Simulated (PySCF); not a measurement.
**Density-of-states run, with input and output: Sn₂Ir (part 2 of 3)**

The same run, continued: Sn₂Ir (3 atoms in the cell); Kohn-Sham DFT of a periodic cell in Gaussian orbitals, PBE, DZVP-MOLOPT-SR/GTH-PBE, no spin polarisation (PySCF 2.14.0); 8×8×8 k-mesh, fermi-dirac of 0.05 eV. The structure derives from an entry of the Crystallography Open Database.

Geometry of the input (Å; fractional positions):
```
0.0000  3.1690  3.1690
3.1690  0.0000  3.1690
3.1690  3.1690  0.0000
Ir 0.0000  0.0000  0.0000
Sn 0.7500  0.7500  0.7500
Sn 0.2500  0.2500  0.2500
```

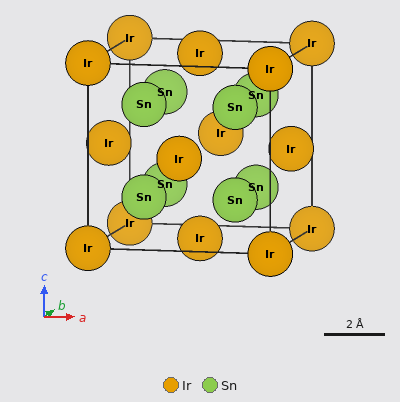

**Figure 1.** The structure as given in the input (spheres-only view of the cell 4 times as large as that of the calculation, set on its symmetry axes, seen slightly off an axis). An atom can appear more than once, as a periodic image.

What the program printed, continued
```
WARN: Occupied band above Fermi level:
k=54, mo_e=[-2.940413 -1.408207 -1.408136 -1.408135  0.026266  0.1888    0.264629
  0.264629  0.292764  0.340856  0.391254  0.414346  0.414346  0.4245
  0.547812  0.609946  0.631243  0.631243  0.762562  0.762562  0.776785
  0.810959  1.005653  1.04803   1.048031  1.164159  1.223458  1.226647
  1.289948  1.474286  1.474287  1.516017  1.525772  1.525773  1.593624
  1.723983  1.74006   1.775364  1.775365  1.809172  1.869659  1.952924
  1.952924  2.309138  2.309142  2.377841  3.025766  3.036997  3.036999
  3.646601  5.200041  5.654904], mo_occ=[2.       2.       2.       2.       2.       2.       2.       2.
 2.       2.       1.999993 0.992732 0.99262  0.007816 0.       0.
 0.       0.       0.       0.       0.       0.       0.       0.
 0.       0.       0.       0.       0.       0.       0.       0.
 0.       0.       0.       0.       0.       0.       0.       0.
 0.       0.       0.       0.       0.       0.       0.       0.
 0.       0.       0.       0.      ]

WARN: Occupied band above Fermi level:
k=55, mo_e=[-2.940417 -1.408184 -1.408113 -1.408111  0.014483  0.195071  0.260862
  0.26223   0.315747  0.33752   0.391165  0.414265  0.44554   0.467041
  0.564902  0.582014  0.595417  0.597967  0.697736  0.709441  0.80858
  0.831362  0.937754  1.05433   1.079569  1.209524  1.270109  1.338803
  1.340205  1.442723  1.445688  1.513157  1.53592   1.549133  1.631192
  1.690621  1.71193   1.717039  1.744059  1.805104  1.838327  1.970642
  2.010423  2.22527   2.373738  2.416824  3.049783  3.066049  3.075024
  3.413487  5.267     5.662397], mo_occ=[2.       2.       2.       2.       2.       2.       2.       2.
 2.       2.       1.999993 1.014599 0.       0.       0.       0.
 0.       0.       0.       0.       0.       0.       0.       0.
 0.       0.       0.       0.       0.       0.       0.       0.
 0.       0.       0.       0.       0.       0.       0.       0.
 0.       0.       0.       0.       0.       0.       0.       0.
 0.       0.       0.       0.      ]

WARN: Occupied band above Fermi level:
k=62, mo_e=[-2.940417 -1.408184 -1.408113 -1.408111  0.014483  0.195071  0.260862
  0.26223   0.315747  0.33752   0.391165  0.414265  0.44554   0.467041
  0.564902  0.582014  0.595417  0.597967  0.697736  0.709441  0.80858
  0.831362  0.937754  1.05433   1.079569  1.209524  1.270109  1.338803
  1.340205  1.442723  1.445688  1.513157  1.53592   1.549133  1.631192
  1.690621  1.71193   1.717039  1.744059  1.805104  1.838327  1.970642
  2.010423  2.22527   2.373738  2.416824  3.049783  3.066049  3.075024
  3.413487  5.267     5.662397], mo_occ=[2.       2.       2.       2.       2.       2.       2.       2.
 2.       2.       1.999993 1.014599 0.       0.       0.       0.
 0.       0.       0.       0.       0.       0.       0.       0.
 0.       0.       0.       0.       0.       0.       0.       0.
 0.       0.       0.       0.       0.       0.       0.       0.
 0.       0.       0.       0.       0.       0.       0.       0.
 0.       0.       0.       0.      ]

WARN: Occupied band above Fermi level:
k=66, mo_e=[-2.940417 -1.408184 -1.408113 -1.408111  0.014483  0.195071  0.260862
  0.26223   0.315747  0.33752   0.391165  0.414265  0.44554   0.467041
  0.564902  0.582014  0.595417  0.597967  0.697736  0.709441  0.80858
  0.831362  0.937754  1.05433   1.079569  1.209524  1.270109  1.338803
  1.340205  1.442723  1.445688  1.513157  1.53592   1.549133  1.631192
  1.690621  1.71193   1.717039  1.744059  1.805104  1.838327  1.970642
  2.010423  2.22527   2.373738  2.416824  3.049783  3.066049  3.075024
  3.413487  5.267     5.662397], mo_occ=[2.       2.       2.       2.       2.       2.       2.       2.
 2.       2.       1.999993 1.014599 0.       0.       0.       0.
 0.       0.       0.       0.       0.       0.       0.       0.
 0.       0.       0.       0.       0.       0.       0.       0.
 0.       0.       0.       0.       0.       0.       0.       0.
 0.       0.       0.       0.       0.       0.       0.       0.
 0.       0.       0.       0.      ]

WARN: Occupied band above Fermi level:
k=79, mo_e=[-2.940417 -1.408184 -1.408113 -1.408111  0.014483  0.195071  0.260862
  0.26223   0.315747  0.33752   0.391165  0.414265  0.44554   0.467041
  0.564902  0.582014  0.595417  0.597967  0.697736  0.709441  0.80858
  0.831362  0.937754  1.05433   1.079569  1.209524  1.270109  1.338803
  1.340205  1.442723  1.445688  1.513157  1.53592   1.549133  1.631192
  1.690621  1.71193   1.717039  1.744059  1.805104  1.838327  1.970642
  2.010423  2.22527   2.373738  2.416824  3.049783  3.066049  3.075024
  3.413487  5.267     5.662397], mo_occ=[2.       2.       2.       2.       2.       2.       2.       2.
 2.       2.       1.999993 1.014599 0.       0.       0.       0.
 0.       0.       0.       0.       0.       0.       0.       0.
 0.       0.       0.       0.       0.       0.       0.       0.
 0.       0.       0.       0.       0.       0.       0.       0.
 0.       0.       0.       0.       0.       0.       0.       0.
 0.       0.       0.       0.      ]

WARN: Occupied band above Fermi level:
k=80, mo_e=[-2.940417 -1.408184 -1.408113 -1.408111  0.014483  0.195071  0.260862
  0.26223   0.315747  0.33752   0.391165  0.414265  0.44554   0.467041
  0.564902  0.582014  0.595417  0.597967  0.697736  0.709441  0.80858
  0.831362  0.937754  1.05433   1.079569  1.209524  1.270109  1.338803
  1.340205  1.442723  1.445688  1.513157  1.53592   1.549133  1.631192
  1.690621  1.71193   1.717039  1.744059  1.805104  1.838327  1.970642
  2.010423  2.22527   2.373738  2.416824  3.049783  3.066049  3.075024
  3.413487  5.267     5.662397], mo_occ=[2.       2.       2.       2.       2.       2.       2.       2.
 2.       2.       1.999993 1.014599 0.       0.       0.       0.
 0.       0.       0.       0.       0.       0.       0.       0.
 0.       0.       0.       0.       0.       0.       0.       0.
 0.       0.       0.       0.       0.       0.       0.       0.
 0.       0.       0.       0.       0.       0.       0.       0.
 0.       0.       0.       0.      ]

WARN: Occupied band above Fermi level:
k=82, mo_e=[-2.940417 -1.408184 -1.408113 -1.408111  0.014483  0.195071  0.260862
  0.26223   0.315747  0.33752   0.391165  0.414265  0.44554   0.467041
  0.564902  0.582014  0.595417  0.597967  0.697736  0.709441  0.80858
  0.831362  0.937754  1.05433   1.079569  1.209524  1.270109  1.338803
  1.340205  1.442723  1.445688  1.513157  1.53592   1.549133  1.631192
  1.690621  1.71193   1.717039  1.744059  1.805104  1.838327  1.970642
  2.010423  2.22527   2.373738  2.416824  3.049783  3.066049  3.075024
  3.413487  5.267     5.662397], mo_occ=[2.       2.       2.       2.       2.       2.       2.       2.
 2.       2.       1.999993 1.014599 0.       0.       0.       0.
 0.       0.       0.       0.       0.       0.       0.       0.
 0.       0.       0.       0.       0.       0.       0.       0.
 0.       0.       0.       0.       0.       0.       0.       0.
 0.       0.       0.       0.       0.       0.       0.       0.
 0.       0.       0.       0.      ]

WARN: Occupied band above Fermi level:
k=121, mo_e=[-2.940417 -1.408184 -1.408113 -1.408111  0.014483  0.195071  0.260862
  0.26223   0.315747  0.33752   0.391165  0.414265  0.44554   0.467041
  0.564902  0.582014  0.595417  0.597967  0.697736  0.709441  0.80858
  0.831362  0.937754  1.05433   1.079569  1.209524  1.270109  1.338803
  1.340205  1.442723  1.445688  1.513157  1.53592   1.549133  1.631192
  1.690621  1.71193   1.717039  1.744059  1.805104  1.838327  1.970642
  2.010423  2.22527   2.373738  2.416824  3.049783  3.066049  3.075024
  3.413487  5.267     5.662397], mo_occ=[2.       2.       2.       2.       2.       2.       2.       2.
 2.       2.       1.999993 1.014599 0.       0.       0.       0.
 0.       0.       0.       0.       0.       0.       0.       0.
 0.       0.       0.       0.       0.       0.       0.       0.
 0.       0.       0.       0.       0.       0.       0.       0.
 0.       0.       0.       0.       0.       0.       0.       0.
 0.       0.       0.       0.      ]

WARN: Occupied band above Fermi level:
k=127, mo_e=[-2.940417 -1.408184 -1.408113 -1.408111  0.014483  0.195071  0.260862
  0.26223   0.315747  0.33752   0.391165  0.414265  0.44554   0.467041
  0.564902  0.582014  0.595417  0.597967  0.697736  0.709441  0.80858
  0.831362  0.937754  1.05433   1.079569  1.209524  1.270109  1.338803
  1.340205  1.442723  1.445688  1.513157  1.53592   1.549133  1.631192
  1.690621  1.71193   1.717039  1.744059  1.805104  1.838327  1.970642
  2.010423  2.22527   2.373738  2.416824  3.049783  3.066049  3.075024
  3.413487  5.267     5.662397], mo_occ=[2.       2.       2.       2.       2.       2.       2.       2.
 2.       2.       1.999993 1.014599 0.       0.       0.       0.
 0.       0.       0.       0.       0.       0.       0.       0.
 0.       0.       0.       0.       0.       0.       0.       0.
 0.       0.       0.       0.       0.       0.       0.       0.
 0.       0.       0.       0.       0.       0.       0.       0.
 0.       0.       0.       0.      ]

WARN: Occupied band above Fermi level:
k=129, mo_e=[-2.940417 -1.408184 -1.408113 -1.408111  0.014483  0.195071  0.260862
  0.26223   0.315747  0.33752   0.391165  0.414265  0.44554   0.467041
  0.564902  0.582014  0.595417  0.597967  0.697736  0.709441  0.80858
  0.831362  0.937754  1.05433   1.079569  1.209524  1.270109  1.338803
  1.340205  1.442723  1.445688  1.513157  1.53592   1.549133  1.631192
  1.690621  1.71193   1.717039  1.744059  1.805104  1.838327  1.970642
  2.010423  2.22527   2.373738  2.416824  3.049783  3.066049  3.075024
  3.413487  5.267     5.662397], mo_occ=[2.       2.       2.       2.       2.       2.       2.       2.
 2.       2.       1.999993 1.014599 0.       0.       0.       0.
 0.       0.       0.       0.       0.       0.       0.       0.
 0.       0.       0.       0.       0.       0.       0.       0.
 0.       0.       0.       0.       0.       0.       0.       0.
 0.       0.       0.       0.       0.       0.       0.       0.
 0.       0.       0.       0.      ]

WARN: Occupied band above Fermi level:
k=130, mo_e=[-2.940413 -1.408207 -1.408136 -1.408135  0.026266  0.1888    0.264629
  0.264629  0.292764  0.340856  0.391254  0.414346  0.414346  0.4245
  0.547812  0.609946  0.631243  0.631243  0.762562  0.762562  0.776785
  0.810959  1.005653  1.04803   1.048031  1.164159  1.223458  1.226647
  1.289948  1.474286  1.474287  1.516017  1.525772  1.525773  1.593624
  1.723983  1.74006   1.775364  1.775365  1.809172  1.869659  1.952924
  1.952924  2.309138  2.309142  2.377841  3.025766  3.036997  3.036999
  3.646601  5.200041  5.654904], mo_occ=[2.       2.       2.       2.       2.       2.       2.       2.
 2.       2.       1.999993 0.992732 0.99262  0.007816 0.       0.
 0.       0.       0.       0.       0.       0.       0.       0.
 0.       0.       0.       0.       0.       0.       0.       0.
 0.       0.       0.       0.       0.       0.       0.       0.
 0.       0.       0.       0.       0.       0.       0.       0.
 0.       0.       0.       0.      ]

WARN: Occupied band above Fermi level:
k=136, mo_e=[-2.940417 -1.408184 -1.408113 -1.408111  0.014483  0.195071  0.260862
  0.26223   0.315747  0.33752   0.391165  0.414265  0.44554   0.467041
  0.564902  0.582014  0.595417  0.597967  0.697736  0.709441  0.80858
  0.831362  0.937754  1.05433   1.079569  1.209524  1.270109  1.338803
  1.340205  1.442723  1.445688  1.513157  1.53592   1.549133  1.631192
  1.690621  1.71193   1.717039  1.744059  1.805104  1.838327  1.970642
  2.010423  2.22527   2.373738  2.416824  3.049783  3.066049  3.075024
  3.413487  5.267     5.662397], mo_occ=[2.       2.       2.       2.       2.       2.       2.       2.
 2.       2.       1.999993 1.014599 0.       0.       0.       0.
 0.       0.       0.       0.       0.       0.       0.       0.
 0.       0.       0.       0.       0.       0.       0.       0.
 0.       0.       0.       0.       0.       0.       0.       0.
 0.       0.       0.       0.       0.       0.       0.       0.
 0.       0.       0.       0.      ]

WARN: Occupied band above Fermi level:
k=138, mo_e=[-2.940417 -1.408184 -1.408113 -1.408111  0.014483  0.195071  0.260862
  0.26223   0.315747  0.33752   0.391165  0.414265  0.44554   0.467041
  0.564902  0.582014  0.595417  0.597967  0.697736  0.709441  0.80858
  0.831362  0.937754  1.05433   1.079569  1.209524  1.270109  1.338803
  1.340205  1.442723  1.445688  1.513157  1.53592   1.549133  1.631192
  1.690621  1.71193   1.717039  1.744059  1.805104  1.838327  1.970642
  2.010423  2.22527   2.373738  2.416824  3.049783  3.066049  3.075024
  3.413487  5.267     5.662397], mo_occ=[2.       2.       2.       2.       2.       2.       2.       2.
 2.       2.       1.999993 1.014599 0.       0.       0.       0.
 0.       0.       0.       0.       0.       0.       0.       0.
 0.       0.       0.       0.       0.       0.       0.       0.
 0.       0.       0.       0.       0.       0.       0.       0.
 0.       0.       0.       0.       0.       0.       0.       0.
 0.       0.       0.       0.      ]

WARN: Occupied band above Fermi level:
k=144, mo_e=[-2.940413 -1.408207 -1.408136 -1.408135  0.026266  0.1888    0.264629
  0.264629  0.292764  0.340856  0.391254  0.414346  0.414346  0.4245
  0.547812  0.609946  0.631243  0.631243  0.762562  0.762562  0.776785
  0.810959  1.005653  1.04803   1.048031  1.164159  1.223458  1.226647
  1.289948  1.474286  1.474287  1.516017  1.525772  1.525773  1.593624
  1.723983  1.74006   1.775364  1.775365  1.809172  1.869659  1.952924
  1.952924  2.309138  2.309142  2.377841  3.025766  3.036997  3.036999
  3.646601  5.200041  5.654904], mo_occ=[2.       2.       2.       2.       2.       2.       2.       2.
 2.       2.       1.999993 0.992732 0.99262  0.007816 0.       0.
 0.       0.       0.       0.       0.       0.       0.       0.
 0.       0.       0.       0.       0.       0.       0.       0.
 0.       0.       0.       0.       0.       0.       0.       0.
 0.       0.       0.       0.       0.       0.       0.       0.
 0.       0.       0.       0.      ]

WARN: Occupied band above Fermi level:
k=145, mo_e=[-2.940417 -1.408184 -1.408113 -1.408111  0.014483  0.195071  0.260862
  0.26223   0.315747  0.33752   0.391165  0.414265  0.44554   0.467041
  0.564902  0.582014  0.595417  0.597967  0.697736  0.709441  0.80858
  0.831362  0.937754  1.05433   1.079569  1.209524  1.270109  1.338803
  1.340205  1.442723  1.445688  1.513157  1.53592   1.549133  1.631192
  1.690621  1.71193   1.717039  1.744059  1.805104  1.838327  1.970642
  2.010423  2.22527   2.373738  2.416824  3.049783  3.066049  3.075024
  3.413487  5.267     5.662397], mo_occ=[2.       2.       2.       2.       2.       2.       2.       2.
 2.       2.       1.999993 1.014599 0.       0.       0.       0.
 0.       0.       0.       0.       0.       0.       0.       0.
 0.       0.       0.       0.       0.       0.       0.       0.
 0.       0.       0.       0.       0.       0.       0.       0.
 0.       0.       0.       0.       0.       0.       0.       0.
 0.       0.       0.       0.      ]

WARN: Occupied band above Fermi level:
k=390, mo_e=[-2.940413 -1.408207 -1.408136 -1.408135  0.026266  0.1888    0.264629
  0.264629  0.292764  0.340856  0.391254  0.414346  0.414346  0.4245
  0.547812  0.609946  0.631243  0.631243  0.762562  0.762562  0.776785
  0.810959  1.005653  1.04803   1.048031  1.164159  1.223458  1.226647
  1.289948  1.474286  1.474287  1.516017  1.525772  1.525773  1.593624
  1.723983  1.74006   1.775364  1.775365  1.809172  1.869659  1.952924
  1.952924  2.309138  2.309142  2.377841  3.025766  3.036997  3.036999
  3.646601  5.200041  5.654904], mo_occ=[2.       2.       2.       2.       2.       2.       2.       2.
 2.       2.       1.999993 0.992732 0.99262  0.007816 0.       0.
 0.       0.       0.       0.       0.       0.       0.       0.
 0.       0.       0.       0.       0.       0.       0.       0.
 0.       0.       0.       0.       0.       0.       0.       0.
 0.       0.       0.       0.       0.       0.       0.       0.
 0.       0.       0.       0.      ]
```

The PySCF run behind this (3 atoms in its input) took 18 min on 4 threads of Arm Neoverse V2. The host was shared with other jobs, which can slow a run.
